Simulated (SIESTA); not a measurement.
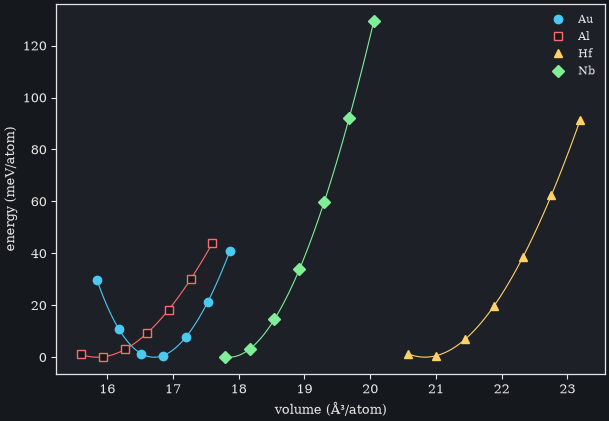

The figure shows the energy against volume, with one curve for each element, for Al, Au, Hf and Nb (all in space group Fm-3m (No. 225)).

Calculation (SIESTA 5.4.2): DFT in numerical atomic orbitals with pseudopotentials, no spin polarisation; energies at scaled volumes of the given cell, shape and fractions fixed, counted from the fit's minimum, third-order Birch-Murnaghan fit. Level: LDA.

| setting | value |
| --- | --- |
| occupations | Fermi–Dirac |
| smearing width | 0.05 eV |
| potentials | PseudoDojo 0.4 standard, converted to PSML, two zetas on semicore shells |

Settings that differ: Au: k mesh 11×11×11; Al: k mesh 11×11×11; Hf: k mesh 10×10×10; Nb: k mesh 11×11×11.

> Order the curves by fitted equilibrium volume, smallest first.

Al 15.846, Au 16.713, Nb 17.851, Hf 20.833 Å³/atom.

Note: the fit and the printed pressures may not fully agree, or the minimum may lie near the end of the range (Nb); mulliken charges of long orbitals; short basis over semicore shells (Au, Hf); spin-orbit coupling left out, heavy elements (Au).

Timing: 4 timed runs behind this (LDA equation of state) took 1.7 to 7.7 min of wall time each, on one thread of various AMD EPYC and Arm Neoverse processors. The hosts were shared with other jobs, which can slow a run.
